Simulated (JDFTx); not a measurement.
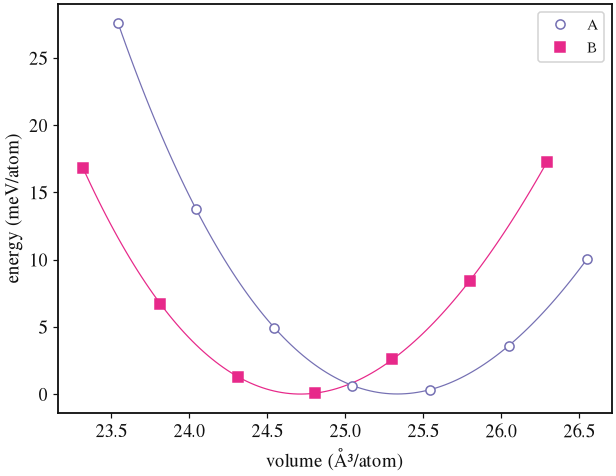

The figure compares two calculations of the energy against volume, each curve from its own zero. The first is for CdS, space group F-43m (No. 216).

The cell holds 2 atoms.

Method: plane-wave DFT, no spin polarisation; energies at scaled volumes of the given cell, shape and fractions fixed, counted from the fit's minimum, third-order Birch-Murnaghan fit (JDFTx 1.7.0 (patched build)). Level: PBEsol.

k mesh 8×8×8; occupations Fermi–Dirac; smearing width 0.05 eV; potentials PseudoDojo SR PBEsol 0.4.1 standard; wave cutoff 1388 eV; density cutoff 11100 eV.

In the second, Cd is replaced by Hg on all its sites, which gives HgS in the same structure. The second calculation uses wave cutoff 897.976 eV.

> Which of A and B is the second calculation, and what did the change do?

A. The equilibrium volume rises from 24.71 to 25.34 Å³/atom (+2.5 %) and the bulk modulus hardly changes (61.4 and 60.4 GPa).

For HgS, limits of the calculation: spin-orbit coupling left out, heavy elements.

V0 and the bulk modulus come from third-order Birch–Murnaghan fits.
